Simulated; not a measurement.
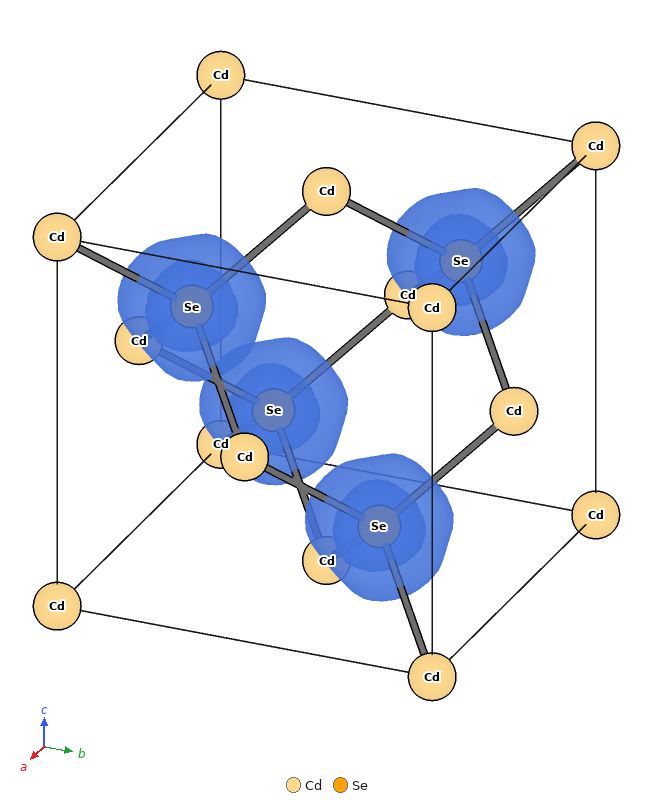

The picture shows: CdSe. Isosurface of the electron localisation function at 0.75 (blue), seen at an oblique angle. Only the valence region is drawn (cores and ρ < 0.01 e/Å³ removed). Sticks mark near contacts.

Space group F-43m; a cell that goes back to a database of computed crystals (as listed there, or changed since), not necessarily the ambient phase.

The calculation used Kohn-Sham DFT of a periodic cell, PBE, spin-orbit coupling, built-in PAW.

### Identify the bonds, lone pairs and shells in this picture.

The ELF exceeds this value in four regions wrapped around Se (the valence shell of each), counted in one cell of 8 atoms. Any copies at cell faces, edges or corners count once.

Values along some short contacts:
Cd–Se (2.66 Å): the ELF is about 0.40 at the midpoint and 0.15 at its lowest between the atoms.

### Does the calculation make it a metal, or give it a gap?

It is gapped, with a Kohn–Sham gap of 0.43 eV on the k-point mesh (the band edges may lie off the mesh, which would make the gap smaller).

Cost: the PBE single point with spin-orbit coupling behind this (2 atoms in its input) took 20 s on 2 threads of Arm Neoverse N1, with a peak memory of 0.53 GiB. The host was shared, so the time is rough. The program was a development build.
